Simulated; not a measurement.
**W₈C₉: nudged elastic band (part 2 of 2)**

Continued. System: W₈C₉ (defect cell, 17 atoms in the cell). Method: DFT PBEsol, scalar-relativistic, plane waves, PAW, no spin polarisation; cutoff 420 eV, 4×5×5 k-mesh, Gaussian smearing of 0.1 eV. The structure derives from a Materials Project entry. It belongs to a series of runs on one base structure; here: climbing-image band for the jump of C by 2.83 A.

Geometry of the input (Å; fractional positions):
```
0.0000  0.0000  -5.6555
-2.8985  -5.0203  0.0000
-2.8985  5.0203  0.0000
W  0.4984  0.5000  0.5000
W  1.0016  0.5000  0.5000
W  0.4953  0.4903  -0.0049
W  1.0047  0.4903  -0.0048
W  0.4953  1.0049  0.5097
W  1.0047  1.0049  0.5097
W  0.4953  1.0049  -0.0049
W  1.0047  1.0049  -0.0048
C  0.2500  0.1667  0.8333
C  0.7500  0.1666  0.8333
C  0.2500  0.1686  0.3343
C  0.7500  0.1674  0.3337
C  0.2500  0.6657  0.8314
C  0.7500  0.6663  0.8325
C  0.2500  0.6657  0.3343
C  0.7500  0.6663  0.3337
C  0.7500  0.8333  0.1667
```

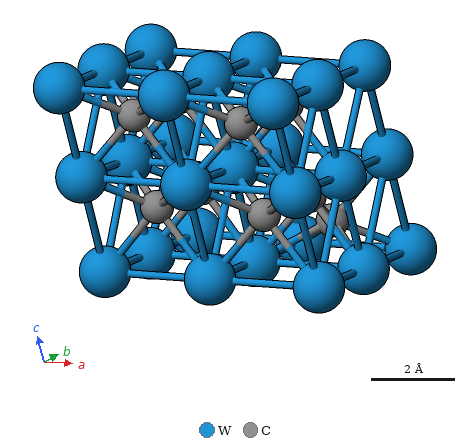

**Figure 1.** The structure as given in the input (ball-and-stick view of the cell of the calculation, seen slightly off an axis). An atom can appear more than once, as a periodic image.

Output, continued
```
  k-point 0: bands = ["-52.7344", "-52.5305", "-52.4801", "-52.4801", "-52.3940", "-52.3139", "-52.3041", "-52.3040", "-17.7470", "-17.3784", "-17.3783", "-17.3697", "-17.2882", "-17.2214", "-17.2157", "-17.2157", "-17.1250", "-17.1250", "-16.8157", "-16.8157", "-16.6470", "-16.6213", "-16.5947", "-16.5947", "-16.5017", "-16.4665", "-16.4664", "-16.4216", "-16.4216", "-16.3920", "-16.3644", "-16.3644", "5.9803", "9.0827", "9.3507", "9.7958", "9.7960", "9.9247", "9.9271", "9.9272", "10.6298", "13.3549", "13.8896", "13.8899", "13.9694", "13.9694", "14.2027", "15.5704", "16.0850", "16.5097", "16.5098", "16.6636", "16.6637", "16.7250", "16.9605", "16.9606", "17.1319", "17.1672", "17.2447", "17.2447", "18.1534", "18.1535", "18.8484", "18.8486", "19.4157", "19.4159", "19.6964", "20.2317", "20.3400", "20.3401", "20.7549", "21.3726", "21.3726", "22.4911", "22.4920", "23.6368", "23.6368", "23.9514", "23.9616", "24.1887", "24.1887", "24.2694", "25.2252", "25.5876", "25.5879", "25.6364", "25.7647", "25.7929", "25.7929", "26.0202", "26.0202"]
  k-point 1: bands = ["-52.7339", "-52.5259", "-52.4842", "-52.4801", "-52.3922", "-52.3147", "-52.3062", "-52.3040", "-17.6986", "-17.3545", "-17.3379", "-17.3176", "-17.2404", "-17.2237", "-17.1732", "-17.1538", "-17.1367", "-17.1250", "-16.8649", "-16.8284", "-16.6815", "-16.6435", "-16.6091", "-16.5917", "-16.5075", "-16.4978", "-16.4730", "-16.4667", "-16.4416", "-16.4394", "-16.4125", "-16.3727", "6.2551", "8.9770", "9.3779", "9.6792", "9.8480", "9.9352", "9.9738", "9.9978", "10.7322", "13.5145", "13.8947", "14.0229", "14.1819", "14.1998", "14.3340", "15.2900", "15.6011", "15.6445", "16.3021", "16.5624", "16.8315", "16.9759", "17.0099", "17.2698", "17.3218", "17.4042", "17.8616", "18.0310", "18.1909", "18.2121", "18.5939", "18.7569", "19.0528", "19.2286", "19.4681", "19.9897", "20.1119", "20.2184", "20.3260", "20.7053", "20.8845", "21.8554", "22.3464", "22.8968", "23.2592", "23.7786", "24.0984", "24.2632", "24.7165", "24.8607", "24.9935", "25.0634", "25.4034", "25.4319", "25.6734", "25.9427", "25.9587", "26.0065", "26.0822"]
  k-point 2: bands = ["-52.7331", "-52.5151", "-52.4941", "-52.4801", "-52.3889", "-52.3163", "-52.3097", "-52.3040", "-17.6083", "-17.3212", "-17.2566", "-17.2429", "-17.1754", "-17.1565", "-17.1347", "-17.1254", "-17.0795", "-16.9904", "-16.9694", "-16.8727", "-16.7715", "-16.7715", "-16.6510", "-16.5987", "-16.5792", "-16.5662", "-16.5286", "-16.4795", "-16.4758", "-16.4655", "-16.4353", "-16.3994", "6.9549", "8.2246", "9.5016", "9.6597", "9.9248", "9.9400", "10.1300", "10.1671", "11.0452", "13.2527", "14.1178", "14.3114", "14.3323", "14.5537", "14.7811", "14.9575", "15.0893", "15.5189", "15.8799", "16.6122", "17.0351", "17.3818", "17.3834", "17.4859", "17.6212", "17.6826", "17.9748", "18.0849", "18.2366", "18.2777", "18.3512", "18.6931", "18.7518", "19.0246", "19.1088", "19.3000", "19.5489", "19.6418", "20.0410", "20.2291", "20.6828", "20.9577", "22.1369", "22.3904", "22.5908", "23.5017", "23.7503", "24.1935", "24.1974", "24.4511", "24.8788", "24.9802", "25.3899", "25.4748", "25.8023", "26.0901", "26.0914", "26.2215", "26.2692"]
  k-point 49: bands = ["-52.7325", "-52.5157", "-52.4891", "-52.4788", "-52.3921", "-52.3165", "-52.3112", "-52.3056", "-17.6218", "-17.2541", "-17.2059", "-17.1766", "-17.1590", "-17.0860", "-17.0769", "-17.0474", "-16.9865", "-16.9479", "-16.9447", "-16.8477", "-16.8043", "-16.7869", "-16.6962", "-16.6785", "-16.6605", "-16.6565", "-16.6078", "-16.5749", "-16.5529", "-16.4685", "-16.4505", "-16.4063", "7.2101", "8.5758", "9.2053", "9.3855", "9.5875", "9.8475", "10.1984", "10.3885", "11.4188", "13.8088", "13.9107", "14.2050", "14.5907", "14.6676", "14.8717", "15.3041", "15.6553", "16.0131", "16.3366", "16.4605", "16.6528", "16.7743", "16.9397", "17.0539", "17.3664", "17.4342", "17.6403", "17.7332", "17.8194", "18.1512", "18.3883", "18.4883", "18.6885", "19.2461", "19.2900", "19.5318", "19.6446", "19.8094", "19.9573", "20.0248", "20.3253", "20.9710", "21.8500", "22.2148", "22.8865", "23.4332", "23.9742", "24.2296", "24.4421", "24.6047", "24.6901", "24.9074", "25.0910", "25.1567", "25.2654", "25.7551", "26.0394", "26.3946", "26.5984"]
this run last wrote the band of iteration 5 to [file]
--- NEB band (7 images, 5 band iterations, 176 SCF iterations) ---
  forward barrier  = 2.095771 eV
  backward barrier = 2.095771 eV
  lagrangian_above_aufbau_ev (what the smearing adds, to first order; not taken off the barriers): saddle image -0.016357 eV, end points -0.006052 and -0.006052 eV
  climbing image's point = of an order that was not read
  energies are F+E_penalty+E_count in eV, relative to image 0
  image     s (Å)  Δ vs image 0  max|band force component| (eV/Å)
      0    0.0000      0.000000                                 —
      1    0.4705      0.864811                          9.762e-3
      2    0.9411      1.750362                          2.004e-2
  *   3    1.4119      2.095771                          1.512e-2
      4    1.8827      1.750362                          2.004e-2
      5    2.3534      0.864811                          9.762e-3
      6    2.8239     -0.000000                                 —
  climbing-image geometry (image 3):
  cell:  # Å, volume = 164.5898 Å³
    - [0.0, 0.0, -5.6555137123]
    - [-2.8984787826, -5.020312516, 0.0]
    - [-2.8984787825, 5.0203125161, 0.0]
  atoms:
    - { symbol: W, position: [0.5000000002031294, 0.49999958087626667, 0.5000015522785225] }
    - { symbol: W, position: [1.0000000002197331, 0.5000013398957378, 0.5000052526372162] }
    - { symbol: W, position: [0.5000000005810142, 0.5024344782096346, 0.0012170002291180815] }
    - { symbol: W, position: [0.9999999996549324, 0.46680099532131236, -0.016593955580046144] }
    - { symbol: W, position: [0.500000000418415, 0.9987782192737715, 0.4975586701981784] }
    - { symbol: W, position: [0.9999999997662481, 1.016586069138595, 0.533174514901844] }
    - { symbol: W, position: [0.500000000390736, 0.9987804056343772, 0.001216892145539994] }
    - { symbol: W, position: [0.9999999998653224, 1.016603235079264, -0.016594485861822772] }
    - { symbol: C, position: [0.2661590654252345, 0.16666052274212467, 0.8333235227831159] }
    - { symbol: C, position: [0.7338409346542687, 0.16666052276382648, 0.8333235228525677] }
    - { symbol: C, position: [0.2534912320511933, 0.17262946683617997, 0.3363131547939198] }
    - { symbol: C, position: [0.7465087681327364, 0.17262946690189565, 0.33631315510727827] }
    - { symbol: C, position: [0.25348526826970613, 0.6636879724540203, 0.8273783745654483] }
    - { symbol: C, position: [0.7465147316930474, 0.6636879720179841, 0.8273783742568105] }
    - { symbol: C, position: [0.2534917342410658, 0.6636812244606286, 0.33631323500233756] }
    - { symbol: C, position: [0.7465082661241893, 0.6636812242331652, 0.3363132351702173] }
    - { symbol: C, position: [0.9999999983090286, 0.8333197066612148, 0.1666403580197547] }
```

The last band as extended XYZ (Å, eV, eV/Å)
```
17
Lattice="0.0000 0.0000 -5.6555 -2.8985 -5.0203 0.0000 -2.8985 5.0203 0.0000" Properties=species:S:1:pos:R:3:forces:R:3 image=0 energy=-84270.72757
W    -2.8985    0.0000   -2.8187    0.0005   0.0002   0.0003
W    -2.8985    0.0000   -5.6645    0.0009  -0.0006   0.0007
W    -1.4069   -2.4859   -2.8013   -0.0012   0.0023  -0.0019
W    -1.4070   -2.4857   -5.6820    0.0026   0.0001   0.0019
W    -4.3900   -2.4858   -2.8013    0.0009  -0.0002  -0.0012
W    -4.3900   -2.4857   -5.6819    0.0001  -0.0010  -0.0002
W    -2.8984   -5.0692   -2.8013   -0.0013   0.0028  -0.0009
W    -2.8986   -5.0691   -5.6820    0.0015  -0.0007   0.0005
C    -2.8985    3.3469   -1.4139    0.0006  -0.0004   0.0008
C    -2.8984    3.3469   -4.2417   -0.0017  -0.0012   0.0006
C    -1.4578    0.8318   -1.4139   -0.0015  -0.0008  -0.0005
C    -1.4526    0.8348   -4.2416   -0.0011  -0.0005  -0.0006
C    -4.3392    0.8318   -1.4138    0.0022  -0.0022  -0.0018
C    -4.3443    0.8347   -4.2418   -0.0001   0.0003   0.0023
C    -2.8983   -1.6635   -1.4139   -0.0024   0.0022   0.0005
C    -2.8985   -1.6694   -4.2415    0.0009   0.0000  -0.0023
C    -2.8984   -3.3469   -4.2417   -0.0010  -0.0002   0.0018
17
Lattice="0.0000 0.0000 -5.6555 -2.8985 -5.0203 0.0000 -2.8985 5.0203 0.0000" Properties=species:S:1:pos:R:3:forces:R:3 image=1 energy=-84269.86276
W    -2.8985    0.0000   -2.7967    0.0001   0.0000  -0.1424
W    -2.8985    0.0000   -5.6475    0.0001  -0.0001  -0.1592
W    -1.4388   -2.5041   -2.8084    0.0884   0.0511  -0.1068
W    -1.3552   -2.4558   -5.6776   -0.1822  -0.1051  -0.2282
W    -4.3581   -2.5042   -2.8084   -0.0884   0.0510  -0.1069
W    -4.4417   -2.4559   -5.6776    0.1821  -0.1051  -0.2283
W    -2.8985   -5.0323   -2.8084   -0.0001  -0.1021  -0.1068
W    -2.8985   -5.1289   -5.6776    0.0000   0.2104  -0.2282
C    -2.8984    3.3468   -1.4903    0.0000   0.0000  -0.0126
C    -2.8984    3.3469   -4.2039    0.0000   0.0000  -0.3027
C    -1.4608    0.8300   -1.4179    0.0351   0.0202  -0.0805
C    -1.4606    0.8302   -4.2390    0.0976   0.0564  -0.2377
C    -4.3361    0.8300   -1.4179   -0.0350   0.0202  -0.0806
C    -4.3364    0.8302   -4.2390   -0.0984   0.0568  -0.2379
C    -2.8985   -1.6600   -1.4179    0.0000  -0.0405  -0.0805
C    -2.8985   -1.6603   -4.2390    0.0000  -0.1125  -0.2376
C    -2.8984   -3.3470   -4.7011    0.0008  -0.0008   2.5768
17
Lattice="0.0000 0.0000 -5.6555 -2.8985 -5.0203 0.0000 -2.8985 5.0203 0.0000" Properties=species:S:1:pos:R:3:forces:R:3 image=2 energy=-84268.97721
W    -2.8985    0.0000   -2.8001    0.0000   0.0000   0.0012
W    -2.8985    0.0000   -5.6468    0.0000   0.0000  -0.0338
W    -1.4544   -2.5131   -2.8167    0.0144   0.0084  -0.0343
W    -1.3235   -2.4375   -5.6650   -0.0417  -0.0239  -0.0953
W    -4.3425   -2.5131   -2.8167   -0.0144   0.0083  -0.0343
W    -4.4733   -2.4376   -5.6649    0.0418  -0.0241  -0.0951
W    -2.8985   -5.0144   -2.8167    0.0000  -0.0167  -0.0343
W    -2.8985   -5.1655   -5.6650   -0.0001   0.0481  -0.0953
C    -2.8984    3.3468   -1.5170    0.0000  -0.0001  -0.1086
C    -2.8984    3.3469   -4.1808    0.0000   0.0000  -0.1756
C    -1.4666    0.8267   -1.4319    0.0249   0.0143  -0.0808
C    -1.4784    0.8199   -4.2262   -0.0181  -0.0103  -0.0853
C    -4.3303    0.8267   -1.4319   -0.0248   0.0143  -0.0809
C    -4.3186    0.8199   -4.2262    0.0173  -0.0100  -0.0858
C    -2.8985   -1.6533   -1.4319    0.0000  -0.0287  -0.0808
C    -2.8985   -1.6397   -4.2261   -0.0001   0.0209  -0.0853
C    -2.8983   -3.3470   -5.1757    0.0008  -0.0006   1.2044
17
Lattice="0.0000 0.0000 -5.6555 -2.8985 -5.0203 0.0000 -2.8985 5.0203 0.0000" Properties=species:S:1:pos:R:3:forces:R:3 image=3 energy=-84268.63180
W    -2.8985    0.0000   -2.8278    0.0000   0.0000   0.0000
W    -2.8985    0.0000   -5.6555    0.0000   0.0000   0.0000
W    -1.4598   -2.5163   -2.8278   -0.0046  -0.0027   0.0000
W    -1.3049   -2.4268   -5.6555    0.0085   0.0048   0.0000
W    -4.3371   -2.5163   -2.8278    0.0047  -0.0027   0.0000
W    -4.4919   -2.4269   -5.6555   -0.0083   0.0048   0.0000
W    -2.8985   -5.0081   -2.8278    0.0000   0.0054   0.0000
W    -2.8985   -5.1870   -5.6555    0.0002  -0.0097   0.0000
C    -2.8984    3.3469   -1.5053   -0.0001   0.0000   0.0151
C    -2.8984    3.3469   -4.1502   -0.0001   0.0000  -0.0151
C    -1.4752    0.8217   -1.4336    0.0002   0.0001  -0.0053
C    -1.4752    0.8217   -4.2219    0.0002   0.0001   0.0053
C    -4.3218    0.8218   -1.4336   -0.0002   0.0001  -0.0054
C    -4.3218    0.8218   -4.2219   -0.0002   0.0001   0.0054
C    -2.8985   -1.6435   -1.4336    0.0000  -0.0002  -0.0053
C    -2.8985   -1.6435   -4.2219    0.0000  -0.0002   0.0053
C    -2.8984   -3.3469   -5.6555   -0.0003   0.0002   0.0000
17
Lattice="0.0000 0.0000 -5.6555 -2.8985 -5.0203 0.0000 -2.8985 5.0203 0.0000" Properties=species:S:1:pos:R:3:forces:R:3 image=4 energy=-84268.97721
W    -2.8985    0.0000   -2.8554    0.0000   0.0000  -0.0012
W    -2.8985    0.0000   -5.6642    0.0000   0.0000   0.0338
W    -1.4544   -2.5131   -2.8388    0.0144   0.0084   0.0343
W    -1.3235   -2.4375   -5.6461   -0.0417  -0.0239   0.0953
W    -4.3425   -2.5131   -2.8388   -0.0144   0.0083   0.0343
W    -4.4733   -2.4376   -5.6461    0.0418  -0.0241   0.0951
W    -2.8985   -5.0144   -2.8388    0.0000  -0.0167   0.0343
W    -2.8985   -5.1655   -5.6461   -0.0001   0.0481   0.0953
C    -2.8984    3.3469   -1.4747    0.0000   0.0000   0.1756
C    -2.8984    3.3468   -4.1386    0.0000  -0.0001   0.1086
C    -1.4784    0.8199   -1.4294   -0.0181  -0.0103   0.0853
C    -1.4666    0.8267   -4.2236    0.0249   0.0143   0.0808
C    -4.3186    0.8199   -1.4293    0.0173  -0.0100   0.0858
C    -4.3303    0.8267   -4.2237   -0.0248   0.0143   0.0809
C    -2.8985   -1.6397   -1.4294   -0.0001   0.0209   0.0853
C    -2.8985   -1.6533   -4.2236    0.0000  -0.0287   0.0808
C    -2.8983   -3.3470   -6.1354    0.0008  -0.0006  -1.2044
17
Lattice="0.0000 0.0000 -5.6555 -2.8985 -5.0203 0.0000 -2.8985 5.0203 0.0000" Properties=species:S:1:pos:R:3:forces:R:3 image=5 energy=-84269.86276
W    -2.8985    0.0000   -2.8588    0.0001   0.0000   0.1424
W    -2.8985    0.0000   -5.6635    0.0001  -0.0001   0.1592
W    -1.4388   -2.5041   -2.8471    0.0884   0.0511   0.1068
W    -1.3552   -2.4558   -5.6335   -0.1822  -0.1051   0.2282
W    -4.3581   -2.5042   -2.8471   -0.0884   0.0510   0.1069
W    -4.4417   -2.4559   -5.6335    0.1821  -0.1051   0.2283
W    -2.8985   -5.0323   -2.8471   -0.0001  -0.1021   0.1068
W    -2.8985   -5.1289   -5.6334    0.0000   0.2104   0.2282
C    -2.8984    3.3469   -1.4516    0.0000   0.0000   0.3027
C    -2.8984    3.3468   -4.1652    0.0000   0.0000   0.0126
C    -1.4606    0.8302   -1.4165    0.0976   0.0564   0.2377
C    -1.4608    0.8300   -4.2376    0.0351   0.0202   0.0805
C    -4.3364    0.8302   -1.4165   -0.0984   0.0568   0.2379
C    -4.3361    0.8300   -4.2376   -0.0350   0.0202   0.0806
C    -2.8985   -1.6603   -1.4165    0.0000  -0.1125   0.2376
C    -2.8985   -1.6600   -4.2376    0.0000  -0.0405   0.0805
C    -2.8984   -3.3470   -6.6099    0.0008  -0.0008  -2.5768
17
Lattice="0.0000 0.0000 -5.6555 -2.8985 -5.0203 0.0000 -2.8985 5.0203 0.0000" Properties=species:S:1:pos:R:3:forces:R:3 image=6 energy=-84270.72757
W    -2.8985    0.0000   -2.8368    0.0005   0.0002  -0.0003
W    -2.8985    0.0000   -5.6465    0.0009  -0.0006  -0.0007
W    -1.4069   -2.4859   -2.8542   -0.0012   0.0023   0.0019
W    -1.4070   -2.4857   -5.6291    0.0026   0.0001  -0.0019
W    -4.3900   -2.4858   -2.8542    0.0009  -0.0002   0.0012
W    -4.3900   -2.4857   -5.6291    0.0001  -0.0010   0.0002
W    -2.8984   -5.0692   -2.8542   -0.0013   0.0028   0.0009
W    -2.8986   -5.0691   -5.6291    0.0015  -0.0007  -0.0005
C    -2.8984    3.3469   -1.4138   -0.0017  -0.0012  -0.0006
C    -2.8985    3.3469   -4.2416    0.0006  -0.0004  -0.0008
C    -1.4526    0.8348   -1.4139   -0.0011  -0.0005   0.0006
C    -1.4578    0.8318   -4.2417   -0.0015  -0.0008   0.0005
C    -4.3443    0.8347   -1.4137   -0.0001   0.0003  -0.0023
C    -4.3392    0.8318   -4.2417    0.0022  -0.0022   0.0018
C    -2.8985   -1.6694   -1.4140    0.0009   0.0000   0.0023
C    -2.8983   -1.6635   -4.2416   -0.0024   0.0022  -0.0005
C    -2.8984   -3.3469   -7.0693   -0.0010  -0.0002  -0.0018
```

Summary

```tsv
quantity	value
outcome	converged
highest image above the start	2.096 eV
highest image above the end	2.096 eV
electrons treated	148
hardware	4 threads of Intel Xeon @ 2.50GHz (Skylake/Cascade Lake), 189 GiB of memory available, shared host
wall time	20 min (CPU time 55 min)
peak memory	3 GiB
```

Remarks

Spin–orbit coupling is left out, which matters for W. Whether the highest image is a saddle point, and of what order, was not checked.
